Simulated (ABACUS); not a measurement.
**Energy of Br along an even scaling of the cell**

System: Br (Immm, 1 atom in the cell).
Method: Kohn-Sham DFT of a periodic cell, PBE, PseudoDojo NC SR 0.4.1 PBE standard, no spin polarisation (ABACUS 3.10.1).

The 7 runs differ only in the geometry, by an even scaling of the cell at fixed fractional positions. The structure derives from a Materials Project entry.

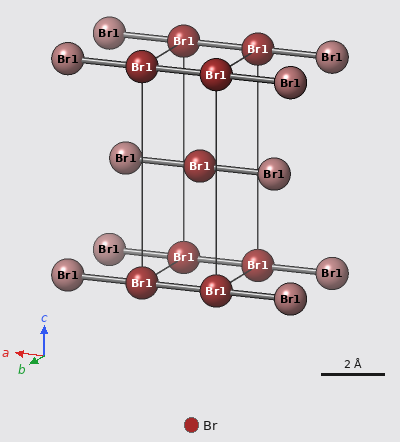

Figure 1. The structure of run 4 (ball-and-stick view of the cell 2 times as large as that of the calculation, set on its symmetry axes, seen at an oblique angle; neighbours outside the cell are drawn fainter; atoms are numbered from 1 in the order of the input).

### Input file of run 4
```
INPUT_PARAMETERS
suffix              Br
calculation         scf
basis_type          pw
pseudo_dir          ./
symmetry            1
dft_functional      pbe
ecutwfc             47
pseudo_rcut         10
nspin               1
nbands              8
ks_solver           dav
smearing_method     fd
smearing_sigma      0.00367493
scf_thr             1e-08
scf_nmax            100
mixing_type         broyden
mixing_beta         0.7
cal_force           1
cal_stress          1
kpar                4
```

### File STRU of run 4
```
ATOMIC_SPECIES
Br 79.9040 Br.upf

LATTICE_CONSTANT
1.8897261246

LATTICE_VECTORS
-1.2867684050 1.7199972000 3.5779911600
1.2867684050 -1.7199972000 3.5779911600
1.2867684050 1.7199972000 -3.5779911600

ATOMIC_POSITIONS
Direct

Br
0.0
1
0.0000000000 0.0000000000 0.0000000000 1 1 1
```

### File KPT of run 4
```
K_POINTS
0
Gamma
13 13 13 0 0 0
```

Command:
```bash
OMP_NUM_THREADS=1 mpirun -np 4 abacus > log
```

Lattice vectors (Å) and fractional positions of run 4:
```
  -1.286768    1.719997    3.577991
   1.286768   -1.719997    3.577991
   1.286768    1.719997   -3.577991
Br  0.000000  0.000000  0.000000
```

Run 2 differs from it as follows:
```diff
--1.2867684050 1.7199972000 3.5779911600
-1.2867684050 -1.7199972000 3.5779911600
-1.2867684050 1.7199972000 -3.5779911600
+-1.2693775109 1.6967511450 3.5296340003
+1.2693775109 -1.6967511450 3.5296340003
+1.2693775109 1.6967511450 -3.5296340003
```

### Results, with one run withheld

| run | volume per atom (Å³) | free energy per atom, from the lowest run given (meV) | pressure (GPa) |
| --- | --- | --- | --- |
| 1 | 29.775 | 30.14 | 3.50 |
| 2 | 30.409 | ? | ? |
| 3 | 31.042 | 9.41 | 1.80 |
| 4 | 31.676 | 3.71 | 1.08 |
| 5 | 32.309 | 0.67 | 0.45 |
| 6 | 32.943 | 0.00 | −0.11 |
| 7 | 33.576 | 1.43 | −0.61 |

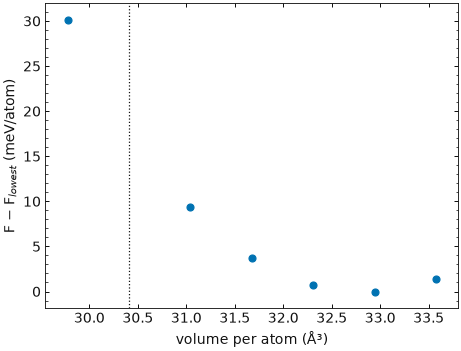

Figure 2. Free energy per atom of the runs given; the dotted line marks run 2.

Fit the runs given and predict run 2.

A cubic polynomial in V^(−2/3) (the Birch–Murnaghan form), fitted to the 6 runs given, misses them by under 0.01 meV per atom. With x = V^(−2/3) − 0.09953 Å⁻², it reads F = 2.6394 + 2734.9 x + 7.04e+05 x² + 3.5727e+06 x³ (meV per atom). At run 2 it gives 18.09 meV per atom, and the run itself gives 18.09. The slope of the fit gives a pressure −dF/dV of 2.60 GPa there, and the run prints 2.60 GPa. The fit has its minimum at 32.818 Å³ per atom, where V d²F/dV² gives 28.2 GPa. Cell shape and fractional positions are held, so this is the stiffness under even scaling; the relaxed bulk modulus wasn't computed and can be far lower in a crystal of layers, chains or molecules like this one.

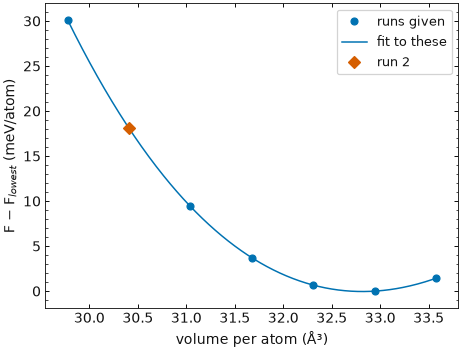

Figure 3. The fit and the withheld run.

### Some lines of the output (run 2)
```
[...]
                          Volume (Bohr^3) = 205.208
                             Volume (A^3) = 30.4087
 E_Fermi        0.1961427831         2.6686594720
 E_Fermi        0.1957428465         2.6632180549
 E_Fermi        0.1970707369         2.6812849316
 E_Fermi        0.1969474797         2.6796079310
 E_KS(sigma->0) -31.4581712889       -428.0103781892
 E_Fermi        0.1970042775         2.6803807040
 final etot is -428.01266038 eV
 EFERMI = 2.680380704 eV
 TOTAL-PRESSURE: 26.010609 KBAR
 !FINAL_ETOT_IS -428.0126603829641567 eV
```

Notes: The cell holds an odd number of electrons but the run has no spin polarisation.

Time and hardware: 7 timed runs behind this (PBE equation of state) took 9.8 to 12 s of wall time each (median 12 s), on 4 MPI ranks of AMD EPYC 9R45 (Zen 5). The hosts were shared, so the times are rough.
